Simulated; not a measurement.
**HfS2: 8 runs along one coordinate**

System: HfS2 (P-3m1, 3 atoms in the cell).
Method: DFT PBE+D3(BJ), scalar-relativistic, plane waves, PAW, no spin polarisation.

The 8 runs differ only in the geometry, by a strain of the cell at fixed fractional positions. Against run 5, the strain is εzz = η. The structure derives from a Materials Project entry.

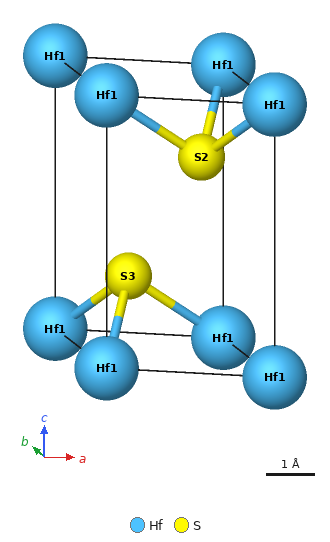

Figure 1. The structure of run 5 (ball-and-stick view of the cell of the calculation, seen slightly off an axis; atoms are numbered from 1 in the order of the input).

**Input of run 5**
```yaml
crystal:
  lattice:
    - [3.6058628441, 0.0, 0.0]
    - [-1.8029314221, 3.1227688256, 0.0]
    - [0.0, 0.0, 5.8857955036]
  atoms:
    - { symbol: Hf, position: [0.0, 0.0, 0.0] }
    - { symbol: S, position: [0.6666666667, 0.3333333333, 0.7476059866] }
    - { symbol: S, position: [0.3333333333, 0.6666666667, 0.2523940134] }
basis:
  ecutwfc: 420
kpoints:
  mp_grid: { grid: [12, 12, 6] }
hamiltonian:
  xc: pbe
  dispersion: d3bj
scf:
  occupations: { method: gaussian, width: 0.05 }
output:
  forces: true
  stress: true
  eigenvalues: true
```

Command:
```bash
dft run input.yaml --threads 1 --pin off --max-ram 2560MiB --backend cpu --events-out ev --progress --plain --runs-dir out
```

Lattice vectors (Å) and fractional positions of run 5:
```
   3.605863    0.000000    0.000000
  -1.802931    3.122769    0.000000
   0.000000    0.000000    5.885796
Hf  0.000000  0.000000  0.000000
S   0.666667  0.333333  0.747606
S   0.333333  0.666667  0.252394
```

Run 2 differs from it as follows:
```diff
-    - [0.0, 0.0, 5.8857955036]
+    - [0.0, 0.0, 5.5972761161]
```

**Results, with one run withheld**

```csv
run,strain parameter η (%),"free energy per atom, from the lowest run given (meV)",pressure (GPa),gap on the mesh (eV)
1,−5.8824,14.92,4.12,0.79
2,−4.9020,?,?,?
3,−3.9216,2.91,1.96,0.82
4,−0.9804,0.00,−0.93,0.87
5,0.0000,2.86,−1.81,0.89
6,0.9804,7.55,−2.65,0.91
7,1.4706,10.57,−3.06,0.89
8,1.9608,14.03,−3.45,0.87
```

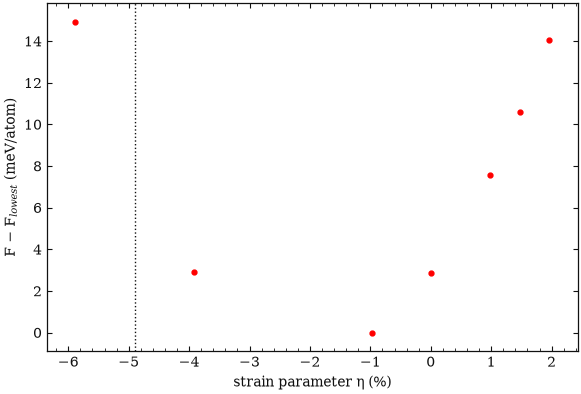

Figure 2. Free energy per atom of the runs given; the dotted line marks run 2.

Estimate the energy of run 2 from the others.

A cubic polynomial in the coordinate, fitted to the 7 runs given, misses them by under 0.01 meV per atom. With x = η + 0.9104, it reads F = 0.14158 + 2.1024 x + 0.97735 x² − 0.0087095 x³ (meV per atom). At run 2 it gives 7.88 meV per atom, and the run itself gives 7.87. The fit has its minimum at η = −1.9709 %. The gap on the mesh lies between 0.79 eV (run 1) and 0.91 eV (run 6); run 2 has 0.80 eV. These are gaps of this functional on this mesh, which can miss the band edges; they aren't the measured gap.

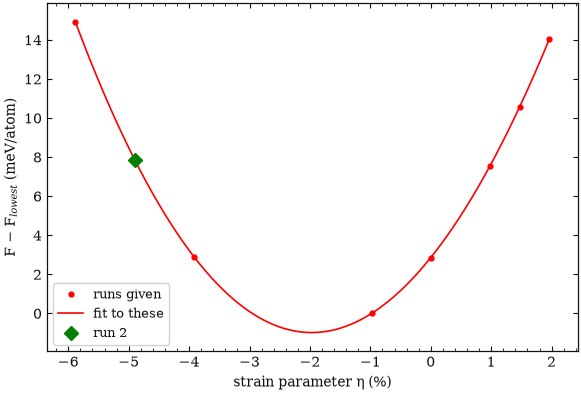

Figure 3. The fit and the withheld run.

**Output, shortened to warnings, some set-up lines, iterations and results (run 2)**
```
Basis set: ecut = 420 eV, 1219 PW (Γ), exchange–correlation on 50×50×80 points (8 copies of the dense FFT grid, shifted against one another)
Symmetry: 12 space group operations
k-points: 100 of 864
Initial density: superposition of atomic densities (neutral atoms: chi_scale 0, normalization atom), corrected by the library's trained network
[...]
SCF iter   1: F=—  HF=-17531.137953 eV  |F-HF|=—  |Δ(HF+E_count)|=         —  Δρ=1.53e-3  dr2=6.88e-4  ethr=1.77e-3  ⟨swp⟩=5.5  Hψ=9744  notcnv=0
SCF iter   2: F=—  HF=-17531.137335 eV  |F-HF|=—  |Δ(HF+E_count)|=   6.18e-4  Δρ=9.18e-4  dr2=2.75e-4  ethr=1.81e-6  ⟨swp⟩=2.5  Hψ=5071  notcnv=0
SCF iter   3: F=—  HF=-17531.137664 eV  |F-HF|=—  |Δ(HF+E_count)|=   3.29e-4  Δρ=2.13e-4  dr2=8.85e-5  ethr=7.23e-7  ⟨swp⟩=2.0  Hψ=3629  notcnv=0
SCF iter   4: F=—  HF=-17531.137737 eV  |F-HF|=—  |Δ(HF+E_count)|=   7.32e-5  Δρ=8.79e-5  dr2=1.32e-5  ethr=2.33e-7  ⟨swp⟩=2.2  Hψ=2739  notcnv=0
SCF iter   5: F=—  HF=-17531.137740 eV  |F-HF|=—  |Δ(HF+E_count)|=   2.97e-6  Δρ=3.82e-5  dr2=1.30e-6  ethr=3.48e-8  ⟨swp⟩=2.0  Hψ=3716  notcnv=0
SCF iter   6: F=—  HF=-17531.137740 eV  |F-HF|=—  |Δ(HF+E_count)|=   7.49e-8  Δρ=2.15e-5  dr2=5.26e-7  ethr=3.41e-9  ⟨swp⟩=2.0  Hψ=4136  notcnv=0
SCF iter   7: F=-17531.137740 eV  HF=-17531.137740 eV  |F-HF|=4.11e-8  |Δ(HF+E_count)|=   1.35e-7  Δρ=6.02e-6  dr2=3.27e-8  ethr=2.63e-10  ⟨swp⟩=3.0  Hψ=10029  notcnv=0
SCF 1 converged in 7 iterations: F = -17531.137740 eV  dr2 = 3.27e-8
SCF converged after 7 iterations
Free energy (F): -17531.137740 eV
Harris-Foulkes:  -17531.137740 eV  (|F-HF|=4.11e-8)
Internal energy: -17531.137740 eV  (E = F + TS)
E sigma→0 (E₀):  -17531.137740 eV
Fermi energy:    10.670696 eV
--- Per-component energies (eV) ---
  E_band       = -172.238503
  E_kinetic    = 637.410086
  E_local      = -7858.892576  (includes V_loc(G=0)·N_el)
  E_nonlocal   = -1186.536369
  E_hartree    = 3631.944559
  E_xc         = -495.230884
  E_vxc        = -442.318747  (∫ρ·V_xc dr)
  E_paw        = -8127.892700  (= ΣΔE_a)
  E_vpaw       = 1414.213276  (= ΣTr[D̂ρ^β])
  E_aug_tail   = 0.000002  (compensation charges beyond the density's cutoff)
  E_ewald      = -4130.882751
  E_disp       = -1.057109  (pairwise vdW)
  E_smearing   = -0.000000  (= −TS)
  E_closure    = -0.000000  (closes the sum)
  Σ components = -17531.137740   (vs F -17531.137740, Δ=0.00e0)
--- Forces (eV/Å), atoms counted from 1 ---
  atom   1  Hf     0.00000000     0.00000000     0.00000000
  atom   2  S      0.00000000     0.00000000    -0.48791179
  atom   3  S     -0.00000000    -0.00000000     0.48791179
  max |Σ_I F_I| component: 5.55e-17 eV/Å
--- Stress (GPa, compression-positive) ---
        2.298882       0.000000       0.000000
        0.000000       2.298882       0.000000
        0.000000       0.000000       4.437289
  P = ⅓ Tr σ = 3.0117 GPa (30.117 kbar)
```

Notes: Spin–orbit coupling is left out, which matters for Hf.

Timing: 8 timed runs behind this (PBE+D3(BJ) single point; inputs of 3 atoms) needed 2 to 2.3 s of wall time each (median 2.1 s), on one thread of AMD EPYC 9R45 (Zen 5). The hosts were shared, so the times are rough. The program was a development build.
